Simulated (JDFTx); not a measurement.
# Geometry relaxation of Ca (part 2 of 2)

Ca (Fm-3m, 1 atom in the cell); Kohn-Sham DFT of a periodic cell, PBE, SG15-PBE-1.2, no spin polarisation (JDFTx 1.7.0 (patched build)); cutoff 1088.45 eV, 4×4×4 k-mesh, fermi-dirac of 0.05 eV. The structure derives from an entry of the Crystallography Open Database.

Geometry of the input (Å; fractional positions):
```
0.0000  2.7942  2.7942
2.7942  0.0000  2.7942
2.7942  2.7942  0.0000
Ca 0.0000  0.0000  0.0000
```

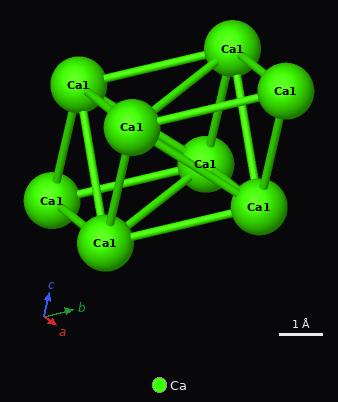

The geometry at step 2 of the log (ball-and-stick view of the cell of the calculation, seen slightly off an axis; atoms are numbered from 1 in the order of the input).

### The program's output, continued
```
-------- Electronic minimization -----------
Will mix electronic density at each iteration.
	FillingsUpdate:  mu: +0.181447741  nElectrons: 10.000000
	FillingsUpdate:  mu: +0.181888712  nElectrons: 10.000000
SCF: Cycle:  0   F: -36.877167164369226   dF: -5.061e-06   |Residual|: 2.298e-03   |deigs|: 3.826e-06
	FillingsUpdate:  mu: +0.181793378  nElectrons: 10.000000
SCF: Cycle:  1   F: -36.877169042117977   dF: -1.878e-06   |Residual|: 9.324e-04   |deigs|: 4.641e-04
	FillingsUpdate:  mu: +0.181727047  nElectrons: 10.000000
SCF: Cycle:  2   F: -36.877169537213661   dF: -4.951e-07   |Residual|: 1.354e-04   |deigs|: 3.159e-04
	FillingsUpdate:  mu: +0.181734751  nElectrons: 10.000000
SCF: Cycle:  3   F: -36.877169569199324   dF: -3.199e-08   |Residual|: 2.604e-05   |deigs|: 4.365e-05
	FillingsUpdate:  mu: +0.181728592  nElectrons: 10.000000
SCF: Cycle:  4   F: -36.877169580736265   dF: -1.154e-08   |Residual|: 3.915e-05   |deigs|: 2.577e-05
	FillingsUpdate:  mu: +0.181731247  nElectrons: 10.000000
SCF: Cycle:  5   F: -36.877169583043475   dF: -2.307e-09   |Residual|: 7.901e-06   |deigs|: 1.226e-05
	FillingsUpdate:  mu: +0.181731857  nElectrons: 10.000000
SCF: Cycle:  6   F: -36.877169583905392   dF: -8.619e-10   |Residual|: 3.831e-06   |deigs|: 2.511e-06
	FillingsUpdate:  mu: +0.181731698  nElectrons: 10.000000
SCF: Cycle:  7   F: -36.877169583997606   dF: -9.221e-11   |Residual|: 4.710e-06   |deigs|: 5.225e-07
SCF: Converged (|Delta E|<1.000000e-09 for 2 iters).

Setting wave functions to eigenvectors of Hamiltonian
LatticeMinimize: 	Wolfe criterion not satisfied: alpha: 7  (E-E0)/|gdotd0|: -6.84103  gdotd/gdotd0: 0.942405 (taking cubic step)

-------- Electronic minimization -----------
Will mix electronic density at each iteration.
	FillingsUpdate:  mu: +0.181731698  nElectrons: 10.000000
	FillingsUpdate:  mu: +0.182615121  nElectrons: 10.000000
SCF: Cycle:  0   F: -36.877169889952334   dF: -2.046e-05   |Residual|: 4.616e-03   |deigs|: 4.307e-06
	FillingsUpdate:  mu: +0.182424871  nElectrons: 10.000000
SCF: Cycle:  1   F: -36.877177292325520   dF: -7.402e-06   |Residual|: 1.866e-03   |deigs|: 9.303e-04
	FillingsUpdate:  mu: +0.182293128  nElectrons: 10.000000
SCF: Cycle:  2   F: -36.877179259665333   dF: -1.967e-06   |Residual|: 2.717e-04   |deigs|: 6.294e-04
	FillingsUpdate:  mu: +0.182306730  nElectrons: 10.000000
SCF: Cycle:  3   F: -36.877179390955938   dF: -1.313e-07   |Residual|: 4.560e-05   |deigs|: 8.011e-05
	FillingsUpdate:  mu: +0.182295905  nElectrons: 10.000000
SCF: Cycle:  4   F: -36.877179440251048   dF: -4.930e-08   |Residual|: 7.361e-05   |deigs|: 4.408e-05
	FillingsUpdate:  mu: +0.182300592  nElectrons: 10.000000
SCF: Cycle:  5   F: -36.877179449911914   dF: -9.661e-09   |Residual|: 1.576e-05   |deigs|: 2.214e-05
	FillingsUpdate:  mu: +0.182301096  nElectrons: 10.000000
SCF: Cycle:  6   F: -36.877179453043524   dF: -3.132e-09   |Residual|: 1.387e-05   |deigs|: 2.082e-06
	FillingsUpdate:  mu: +0.182301002  nElectrons: 10.000000
SCF: Cycle:  7   F: -36.877179453442224   dF: -3.987e-10   |Residual|: 1.404e-05   |deigs|: 3.785e-07
	FillingsUpdate:  mu: +0.182302517  nElectrons: 10.000000
SCF: Cycle:  8   F: -36.877179453720579   dF: -2.784e-10   |Residual|: 4.979e-06   |deigs|: 6.277e-06
SCF: Converged (|Delta E|<1.000000e-09 for 2 iters).

Setting wave functions to eigenvectors of Hamiltonian
# Lattice vectors:
R =
[            0      5.27218      5.27218  ]
[      5.27218            0      5.27218  ]
[      5.27218      5.27218            0  ]
unit cell volume = 293.089

# Strain tensor in Cartesian coordinates:
[  -0.00153344            0            0  ]
[            0  -0.00153344            0  ]
[            0            0  -0.00153344  ]

# Stress tensor in Cartesian coordinates [Eh/a0^3]:
[  1.30298e-05            0            0  ]
[            0  1.30298e-05            0  ]
[            0            0  1.30298e-05  ]

# Ionic positions in cartesian coordinates:
ion Ca   0.000000000000000   0.000000000000000   0.000000000000000 1

# Forces in Cartesian coordinates:
force Ca  -0.000000000000000   0.000000000000000   0.000000000000000 1

# Energy components:
   Eewald =      -21.7408442565247277
       EH =       10.1050635961412816
     Eloc =      -27.5783699169168379
      Enl =       -5.3527987135643098
      Exc =       -5.0526752685803267
       KE =       12.7427196494682651
-------------------------------------
     Etot =      -36.8769049099766661
       TS =        0.0002745437439103
-------------------------------------
        F =      -36.8771794537205793

LatticeMinimize: Iter:   1  F: -36.877179453720579  |grad|_K:  9.943e-04  alpha:  1.500e+01  linmin: -1.000e+00

-------- Electronic minimization -----------
Will mix electronic density at each iteration.
	FillingsUpdate:  mu: +0.182302517  nElectrons: 10.000000
	FillingsUpdate:  mu: +0.190929576  nElectrons: 10.000000
SCF: Cycle:  0   F: -36.876272362951873   dF: -2.030e-03   |Residual|: 4.615e-02   |deigs|: 4.280e-04
	FillingsUpdate:  mu: +0.189192199  nElectrons: 10.000000
SCF: Cycle:  1   F: -36.877038049415589   dF: -7.657e-04   |Residual|: 1.795e-02   |deigs|: 9.156e-03
	FillingsUpdate:  mu: +0.187977235  nElectrons: 10.000000
[... 8 further cycles ...]
SCF: Cycle: 10   F: -36.877219092414521   dF: -5.358e-11   |Residual|: 1.750e-05   |deigs|: 1.120e-05
	FillingsUpdate:  mu: +0.188027885  nElectrons: 10.000000
SCF: Cycle: 11   F: -36.877219092623868   dF: -2.093e-10   |Residual|: 1.124e-05   |deigs|: 2.432e-06
SCF: Converged (|Delta E|<1.000000e-09 for 2 iters).

Setting wave functions to eigenvectors of Hamiltonian
# Lattice vectors:
R =
[            0       5.2295       5.2295  ]
[       5.2295            0       5.2295  ]
[       5.2295       5.2295            0  ]
unit cell volume = 286.029

# Strain tensor in Cartesian coordinates:
[  -0.00961569            0            0  ]
[            0  -0.00961569            0  ]
[            0            0  -0.00961569  ]

# Stress tensor in Cartesian coordinates [Eh/a0^3]:
[ -2.21752e-06            0            0  ]
[            0 -2.21752e-06            0  ]
[            0            0 -2.21752e-06  ]

# Ionic positions in cartesian coordinates:
ion Ca   0.000000000000000   0.000000000000000   0.000000000000000 1

# Forces in Cartesian coordinates:
force Ca   0.000000000000000  -0.000000000000000   0.000000000000000 1

# Energy components:
   Eewald =      -21.9182652750346563
       EH =       10.0060226460265422
     Eloc =      -27.3071059216095939
      Enl =       -5.3544404037614415
      Exc =       -5.0568803469791890
       KE =       12.7537165119241056
-------------------------------------
     Etot =      -36.8769527894342417
       TS =        0.0002663031896262
-------------------------------------
        F =      -36.8772190926238679

LatticeMinimize: Iter:   2  F: -36.877219092623868  |grad|_K:  1.651e-04  alpha:  1.000e+00  linmin:  1.000e+00

-------- Electronic minimization -----------
Will mix electronic density at each iteration.
	FillingsUpdate:  mu: +0.188027885  nElectrons: 10.000000
	FillingsUpdate:  mu: +0.186816781  nElectrons: 10.000000
SCF: Cycle:  0   F: -36.877202762978889   dF: -3.762e-05   |Residual|: 6.227e-03   |deigs|: 8.186e-06
	FillingsUpdate:  mu: +0.187076657  nElectrons: 10.000000
SCF: Cycle:  1   F: -36.877216092626739   dF: -1.333e-05   |Residual|: 2.527e-03   |deigs|: 1.256e-03
	FillingsUpdate:  mu: +0.187255616  nElectrons: 10.000000
[... 8 further cycles ...]
SCF: Cycle: 10   F: -36.877220013969556   dF: -3.975e-10   |Residual|: 5.906e-06   |deigs|: 1.249e-05
	FillingsUpdate:  mu: +0.187240274  nElectrons: 10.000000
SCF: Cycle: 11   F: -36.877220013998205   dF: -2.865e-11   |Residual|: 2.425e-06   |deigs|: 2.349e-06
SCF: Converged (|Delta E|<1.000000e-09 for 2 iters).

Setting wave functions to eigenvectors of Hamiltonian
# Lattice vectors:
R =
[            0      5.23529      5.23529  ]
[      5.23529            0      5.23529  ]
[      5.23529      5.23529            0  ]
unit cell volume = 286.981

# Strain tensor in Cartesian coordinates:
[   -0.0085184            0            0  ]
[            0   -0.0085184            0  ]
[            0            0   -0.0085184  ]

# Stress tensor in Cartesian coordinates [Eh/a0^3]:
[  1.51195e-07            0            0  ]
[            0  1.51195e-07            0  ]
[            0            0  1.51195e-07  ]

# Ionic positions in cartesian coordinates:
ion Ca   0.000000000000000   0.000000000000000   0.000000000000000 1

# Forces in Cartesian coordinates:
force Ca  -0.000000000000000  -0.000000000000000   0.000000000000000 1

# Energy components:
   Eewald =      -21.8940079251394586
       EH =       10.0195715022585041
     Eloc =      -27.3442163640045095
      Enl =       -5.3542319823836326
      Exc =       -5.0563109952851057
       KE =       12.7522430630943635
-------------------------------------
     Etot =      -36.8769527014598353
       TS =        0.0002673125383709
-------------------------------------
        F =      -36.8772200139982047

LatticeMinimize: Iter:   3  F: -36.877220013998205  |grad|_K:  1.130e-05  alpha:  1.000e+00  linmin:  1.000e+00

-------- Electronic minimization -----------
Will mix electronic density at each iteration.
	FillingsUpdate:  mu: +0.187240274  nElectrons: 10.000000
	FillingsUpdate:  mu: +0.187313888  nElectrons: 10.000000
SCF: Cycle:  0   F: -36.877219931181202   dF: -1.188e-07   |Residual|: 3.734e-04   |deigs|: 4.800e-07
	FillingsUpdate:  mu: +0.187297701  nElectrons: 10.000000
SCF: Cycle:  1   F: -36.877219999813320   dF: -6.863e-08   |Residual|: 1.542e-04   |deigs|: 7.854e-05
	FillingsUpdate:  mu: +0.187286871  nElectrons: 10.000000
SCF: Cycle:  2   F: -36.877220014601647   dF: -1.479e-08   |Residual|: 2.205e-05   |deigs|: 5.161e-05
	FillingsUpdate:  mu: +0.187288465  nElectrons: 10.000000
SCF: Cycle:  3   F: -36.877220015369339   dF: -7.677e-10   |Residual|: 5.609e-06   |deigs|: 8.216e-06
	FillingsUpdate:  mu: +0.187288074  nElectrons: 10.000000
SCF: Cycle:  4   F: -36.877220015546087   dF: -1.767e-10   |Residual|: 1.064e-06   |deigs|: 1.527e-06
SCF: Converged (|Delta E|<1.000000e-09 for 2 iters).

Setting wave functions to eigenvectors of Hamiltonian
# Lattice vectors:
R =
[            0      5.23494      5.23494  ]
[      5.23494            0      5.23494  ]
[      5.23494      5.23494            0  ]
unit cell volume = 286.923

# Strain tensor in Cartesian coordinates:
[  -0.00858493            0            0  ]
[            0  -0.00858493            0  ]
[            0            0  -0.00858493  ]

# Stress tensor in Cartesian coordinates [Eh/a0^3]:
[ -4.11392e-08            0            0  ]
[            0 -4.11392e-08            0  ]
[            0            0 -4.11392e-08  ]

# Ionic positions in cartesian coordinates:
ion Ca   0.000000000000000   0.000000000000000   0.000000000000000 1

# Forces in Cartesian coordinates:
force Ca   0.000000000000000  -0.000000000000000  -0.000000000000000 1

# Energy components:
   Eewald =      -21.8954769982380277
       EH =       10.0187330160702146
     Eloc =      -27.3419435662454013
      Enl =       -5.3542337240787887
      Exc =       -5.0563422067395747
       KE =       12.7523107123001758
-------------------------------------
     Etot =      -36.8769527669313959
       TS =        0.0002672486146874
-------------------------------------
        F =      -36.8772200155460865

LatticeMinimize: Iter:   4  F: -36.877220015546087  |grad|_K:  3.073e-06  alpha:  1.000e+00  linmin:  1.000e+00
LatticeMinimize: Converged (|Delta F|<1.000000e-06 for 2 iters).

Dumping 'run.eigStats' ...
	eMin: -1.366521 at state 0 ( [ +0.000000 +0.000000 +0.000000 ] spin 0 )
	HOMO: +0.175411 at state 2 ( [ +0.000000 +0.000000 +0.500000 ] spin 0 )
	mu  : +0.187288
	LUMO: +0.188757 at state 7 ( [ +0.250000 +0.500000 -0.250000 ] spin 0 )
	eMax: +0.371889 at state 7 ( [ +0.250000 +0.500000 -0.250000 ] spin 0 )
	HOMO-LUMO gap: +0.013346
	Optical gap  : +0.037285 at state 6 ( [ +0.000000 +0.500000 +0.500000 ] spin 0 )
Done!
```

### Trajectory as extended XYZ (Å, eV, eV/Å), 5 frames, from step=0 to step=4
```
1
Lattice="0.0000 2.7942 2.7942 2.7942 0.0000 2.7942 2.7942 2.7942 0.0000" Properties=species:S:1:pos:R:3:forces:R:3 step=0 energy=-1003.47865
Ca    0.0000    0.0000    0.0000    0.0000   0.0000   0.0000
1
Lattice="0.0000 2.7899 2.7899 2.7899 0.0000 2.7899 2.7899 2.7899 0.0000" Properties=species:S:1:pos:R:3:forces:R:3 step=1 energy=-1003.47917
Ca    0.0000    0.0000    0.0000    0.0000   0.0000   0.0000
1
Lattice="0.0000 2.7673 2.7673 2.7673 0.0000 2.7673 2.7673 2.7673 0.0000" Properties=species:S:1:pos:R:3:forces:R:3 step=2 energy=-1003.48025
Ca    0.0000    0.0000    0.0000    0.0000   0.0000   0.0000
1
Lattice="0.0000 2.7704 2.7704 2.7704 0.0000 2.7704 2.7704 2.7704 0.0000" Properties=species:S:1:pos:R:3:forces:R:3 step=3 energy=-1003.48028
Ca    0.0000    0.0000    0.0000    0.0000   0.0000   0.0000
1
Lattice="0.0000 2.7702 2.7702 2.7702 0.0000 2.7702 2.7702 2.7702 0.0000" Properties=species:S:1:pos:R:3:forces:R:3 step=4 energy=-1003.48028
Ca    0.0000    0.0000    0.0000    0.0000   0.0000   0.0000
```

Launch command: `jdftx -c 1 -i Ca.in -o Ca.out`.
